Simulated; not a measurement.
ZrS2 (space group P-3m1, No. 164). Coordinates: a calculation's input that goes back to an entry of the Crystallography Open Database (an earlier step may have relaxed or displaced it).

```
Zr S
1.0
     3.63000    0.00000    0.00000
    -1.81500    3.14367    0.00000
     0.00000    0.00000    5.85000
Zr S
1 2
Direct
  0.00000 0.00000 0.00000
  0.33333 0.66667 0.24920
  0.66667 0.33333 0.75080
```

Describe how the polyhedra about Zr are linked (bonds: S–Zr below 2.9 Å).

Zr: ZrS6 octahedron, sharing edges with six neighbours.

They form layers of edge-sharing octahedra parallel to (001).

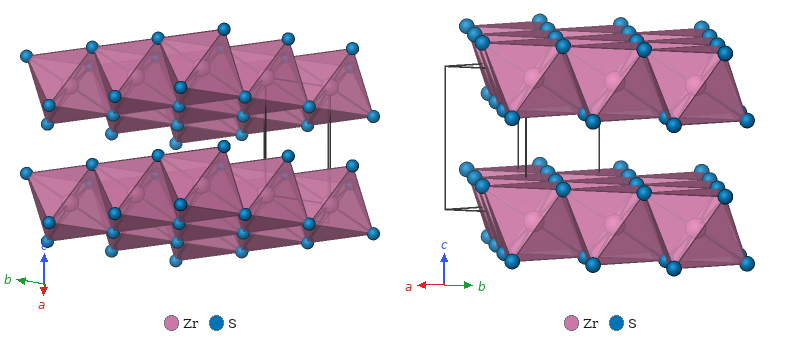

Polyhedra are drawn about Zr (bonds: S–Zr below 2.9 Å); other atoms are plain spheres. Two views of the same piece.

The LDA single point behind this (3 atoms in its input) took 4.2 s on one thread (processor not recorded). The program was a development build.
